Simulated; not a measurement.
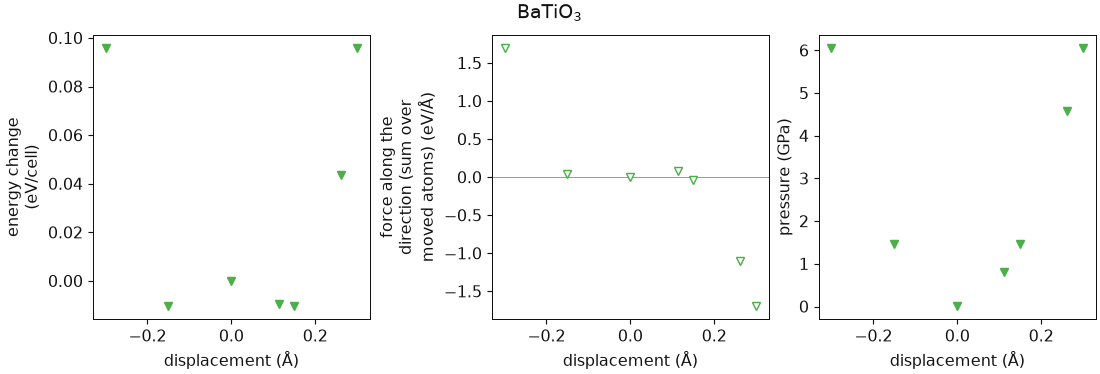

The plot gives the computed energy change, force along the direction (sum over moved atoms) and pressure against displacement for BaTiO₃, space group Pm-3m (No. 221).

The given structure:
```xyz
5
Lattice="4.0192 0.0000 0.0000 0.0000 4.0192 0.0000 0.0000 0.0000 4.0193" Properties=species:S:1:pos:R:3 pbc="T T T"
Ba    0.0000    0.0000    0.0000
Ti    2.0096    2.0096    2.0096
O     2.0096    2.0096    0.0000
O     2.0096    0.0000    2.0096
O     0.0000    2.0096    2.0096
```

Calculation: all atoms of one element of a crystal moved along a line, all else fixed, by plane-wave density functional theory with PAW datasets, free energies less that of the undisturbed cell, pressure positive in compression; scalar-relativistic. Level: PBE, no spin polarisation.

wave cutoff 420 eV; k mesh 8×8×8; occupations Gaussian; smearing width 0.05 eV; k shift (0, 0, 0) (mesh steps); start relaxed; moved element O; direction (0.7071, −0.7071, 0) (Cartesian unit vector).

The points at displacement −0.225, −0.075, 0.15 and 0.3 follow from computed ones by symmetry.

The points at displacement −0.2250 Å, −0.0750 Å, 0.0375 Å, 0.0750 Å, 0.1875 Å and 0.2250 Å are left out of the plot. What values does the calculation give there?

```csv
displacement (Å),energy change (eV/cell),force along the direction (sum over moved atoms) (eV/Å),pressure (GPa)
-0.2250,0.0117,0.63,3.340
-0.0750,-0.0053,-0.12,0.360
0.0375,-0.0015,0.08,0.091
0.0750,-0.0053,0.12,0.360
0.1875,-0.0049,-0.28,2.297
0.2250,0.0117,-0.63,3.340
```

Timing: 9 of the runs behind this (PBE single point; inputs of 5 atoms) took 13 to 26 s of wall time each (median 23 s), on one thread of AMD EPYC 7R43 (Zen 3). Launch command: `dft run input.yaml --threads 1 --pin off --max-ram 2560MiB --backend cpu --events-out ev --progress --plain --runs-dir out`. The hosts were shared, so the times are rough. The program was a development build.
